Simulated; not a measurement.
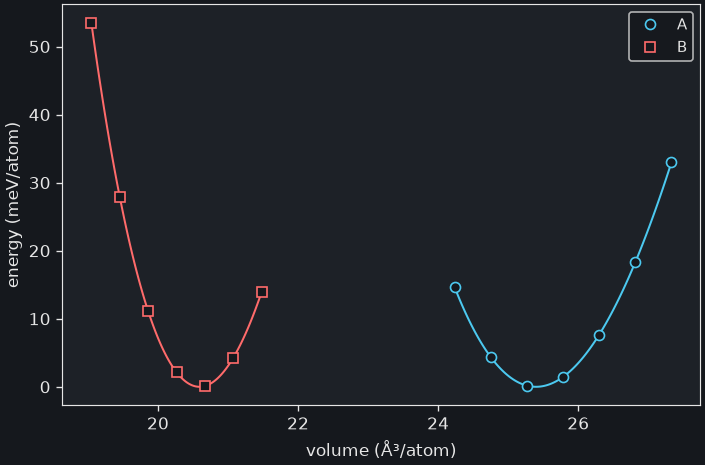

The figure compares two calculations of the energy against volume, each curve from its own zero. The first is for ZrSe₂, space group P-3m1 (No. 164).

The cell holds 3 atoms.

Calculation: all-electron LAPW DFT, no spin polarisation; energies at scaled volumes of the given cell, shape and fractions fixed, counted from the fit's minimum, third-order Birch-Murnaghan fit. Level: PBEsol.

- k mesh: 8×8×5
- occupations: Fermi–Dirac
- smearing width: 0.05 eV
- potentials: all electron LAPW, scalar relativistic
- program settings: basis error eV/atom 0.001

In the second, Zr is replaced by Pt on all its sites, which gives PtSe₂ in the same structure.

Q: Which of A and B is the second calculation, and what did the change do?

A: B. The equilibrium volume falls from 25.40 to 20.59 Å³/atom (−19 %) and the bulk modulus rises from 81.4 to 127.0 GPa (+56 %).

For ZrSe₂, limits of the calculation: the atomic fractions, and in a volume scan the shape, are frozen while scaling, which makes layered, chain and framework solids too stiff.

For PtSe₂, limits of the calculation: spin-orbit coupling left out, heavy elements; the atomic fractions, and in a volume scan the shape, are frozen while scaling, which makes layered, chain and framework solids too stiff.

V0 and the bulk modulus come from third-order Birch–Murnaghan fits.

Of two timed runs behind this (PBEsol equation of state; inputs of 3 atoms), the shorter took 84 s of wall time and the longer 2.2 min, on 2 threads of Arm Neoverse V1 or Arm Neoverse V2. The hosts were shared, so the times are rough. The program was a development build.
